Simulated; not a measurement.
**Ti: 6 runs along one coordinate**

System: Ti (Cmcm, 2 atoms in the cell).
Method: DFT PBEsol, scalar-relativistic, plane waves, PAW, no spin polarisation.

The 6 runs differ only in the geometry, by a shift of atoms along one path in a fixed cell. The shift s is measured from run 4: Ti2 moves along the Cartesian direction (0.71, −0.71, 0.00), and Ti1 with it in fixed proportion. The structure derives from an entry of the Crystallography Open Database.

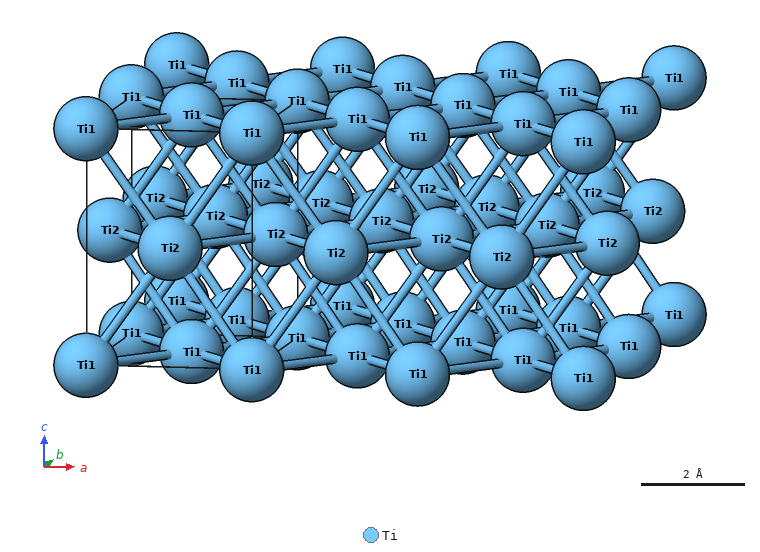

Figure 1. The structure of run 4 (ball-and-stick view of the cell 2 times as large as that of the calculation, set on its symmetry axes, repeated 3 × 2 × 1, seen slightly off an axis; atoms are numbered from 1 in the order of the input). An atom can appear more than once, as a periodic image.

## Input of run 4
```yaml
crystal:
  lattice:
    - [-1.641, 1.641, 1.641]
    - [1.641, -1.641, 1.641]
    - [3.282, 3.282, 0.0]
  atoms:
    - { symbol: Ti, position: [-0.0140042476, 0.0140042476, 0.0] }
    - { symbol: Ti, position: [0.5140042476, 0.4859957524, 0.5] }
basis:
  ecutwfc: 420
kpoints:
  mp_grid: { grid: [18, 18, 10] }
hamiltonian:
  xc: pbesol
scf:
  occupations: { method: gaussian, width: 0.15 }
output:
  forces: true
  stress: true
  eigenvalues: true
```

Command:
```bash
dft run input.yaml --threads 2 --pin off --max-ram 5120MiB --backend cpu --events-out ev --progress --plain --runs-dir out
```

Run 3 differs from it as follows:
```diff
-    - { symbol: Ti, position: [-0.0140042476, 0.0140042476, 0.0] }
-    - { symbol: Ti, position: [0.5140042476, 0.4859957524, 0.5] }
+    - { symbol: Ti, position: [-0.0210063715, 0.0210063715, 0.0] }
+    - { symbol: Ti, position: [0.5210063715, 0.4789936285, 0.5] }
```

## Results, with one run withheld

```csv
run,shift s of Ti2 (Å),"free energy per atom, from the lowest run given (meV)",pressure (GPa),force along the path (eV/Å)
1,−0.1625,0.00,−6.27,−0.173
2,−0.1300,4.46,−6.38,−0.367
3,−0.0325,?,?,?
4,0.0000,38.50,−6.63,−0.473
5,0.0325,44.69,−6.65,−0.272
6,0.1950,20.49,−6.54,0.575
```

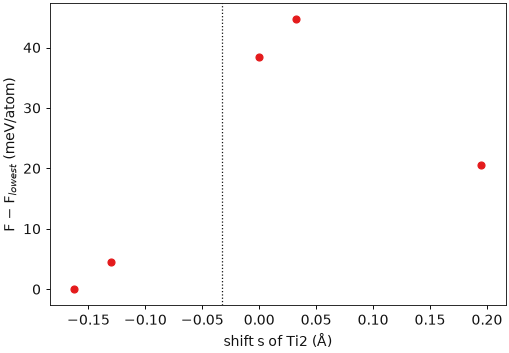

Figure 2. Free energy per atom of the runs given; the dotted line marks run 3.

What should run 3 give?

A cubic polynomial in the coordinate, fitted to the 5 runs given, misses them by at most 0.38 meV per atom. With x = s + 0.0130, it reads F = 34.863 + 258.43 x − 564.08 x² − 4860.2 x³ (meV per atom). At run 3 it gives 29.65 meV per atom, and the run itself gives 29.90. The slope of the fit gives a force −dF/ds of −0.550 eV/Å along the path (summed over the atoms that move), and the printed forces give −0.569 eV/Å. The fit has no minimum inside this range.

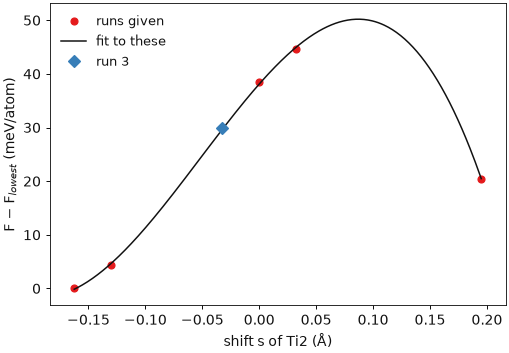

Figure 3. The fit and the withheld run.

## Output, shortened to warnings, some set-up lines, iterations and results (run 3)
```
Basis set: ecut = 420 eV, 709 PW (Γ), exchange–correlation on 40×40×64 points (8 copies of the dense FFT grid, shifted against one another)
Symmetry: 8 space group operations
k-points: 546 of 3240
Initial density: superposition of atomic densities (neutral atoms: chi_scale 0, normalization atom), corrected by the library's trained network
[...]
SCF iter   1: F=—  HF=-4947.597380 eV  |F-HF|=—  |Δ(HF+E_count)|=         —  Δρ=6.00e-3  dr2=8.67e-3  ethr=1.77e-3  ⟨swp⟩=3.3  Hψ=34757  notcnv=0
SCF iter   2: F=—  HF=-4947.594896 eV  |F-HF|=—  |Δ(HF+E_count)|=   2.48e-3  Δρ=2.83e-3  dr2=1.99e-3  ethr=3.61e-5  ⟨swp⟩=1.5  Hψ=14373  notcnv=0
SCF iter   3: F=—  HF=-4947.594481 eV  |F-HF|=—  |Δ(HF+E_count)|=   4.15e-4  Δρ=3.29e-4  dr2=2.31e-5  ethr=8.30e-6  ⟨swp⟩=2.4  Hψ=12590  notcnv=0
SCF iter   4: F=—  HF=-4947.594482 eV  |F-HF|=—  |Δ(HF+E_count)|=   1.30e-6  Δρ=5.08e-5  dr2=6.49e-7  ethr=9.64e-8  ⟨swp⟩=2.5  Hψ=13114  notcnv=0
SCF iter   5: F=-4947.594482 eV  HF=-4947.594482 eV  |F-HF|=3.16e-8  |Δ(HF+E_count)|=   1.50e-8  Δρ=1.40e-5  dr2=4.28e-8  ethr=2.71e-9  ⟨swp⟩=2.0  Hψ=14190  notcnv=0
SCF iter   6: F=-4947.594482 eV  HF=-4947.594482 eV  |F-HF|=6.18e-11  |Δ(HF+E_count)|=   1.39e-8  Δρ=1.49e-6  dr2=5.43e-10  ethr=1.78e-10  ⟨swp⟩=2.1  Hψ=27542  notcnv=0
SCF 1 converged in 6 iterations: F = -4947.594482 eV  dr2 = 5.43e-10
SCF converged after 6 iterations
Free energy (F): -4947.594482 eV
Harris-Foulkes:  -4947.594482 eV  (|F-HF|=6.18e-11)
Internal energy: -4947.547282 eV  (E = F + TS)
E sigma→0 (E₀):  -4947.570882 eV
Entropy (-TS):   -0.047200 eV (-23.600 meV/atom)
Fermi energy:    12.734810 eV
--- Per-component energies (eV) ---
  E_band       = -321.242052
  E_kinetic    = 543.600409
  E_local      = -1646.863623  (includes V_loc(G=0)·N_el)
  E_nonlocal   = 19.179334
  E_hartree    = 673.038942
  E_xc         = -192.758561
  E_vxc        = -242.155514  (∫ρ·V_xc dr)
  E_paw        = -2045.026675  (= ΣΔE_a)
  E_vpaw       = -341.079954  (= ΣTr[D̂ρ^β])
  E_aug_tail   = 0.000236  (compensation charges beyond the density's cutoff)
  E_ewald      = -2298.996113
  E_core_change = 0.278769  (= ΣΔE_core)
  E_smearing   = -0.047200  (= −TS)
  E_closure    = 0.000000  (closes the sum)
  Σ components = -4947.594482   (vs F -4947.594482, Δ=0.00e0)
--- Forces (eV/Å), atoms counted from 1 ---
  atom   1  Ti     0.20129990    -0.20129990     0.00000000
  atom   2  Ti    -0.20129990     0.20129990     0.00000000
  max |Σ_I F_I| component: 2.78e-17 eV/Å
--- Stress (GPa, compression-positive) ---
       -6.634757      -0.998358       0.000000
       -0.998358      -6.634757       0.000000
        0.000000       0.000000      -6.494795
  P = ⅓ Tr σ = -6.5881 GPa (-65.881 kbar)
```

Time and hardware: 6 timed runs behind this (PBEsol single point; inputs of 2 atoms) took 5.4 to 5.5 s of wall time each (median 5.5 s), on 2 threads of Arm Neoverse V2. The hosts were shared with other jobs. The program was a development build.
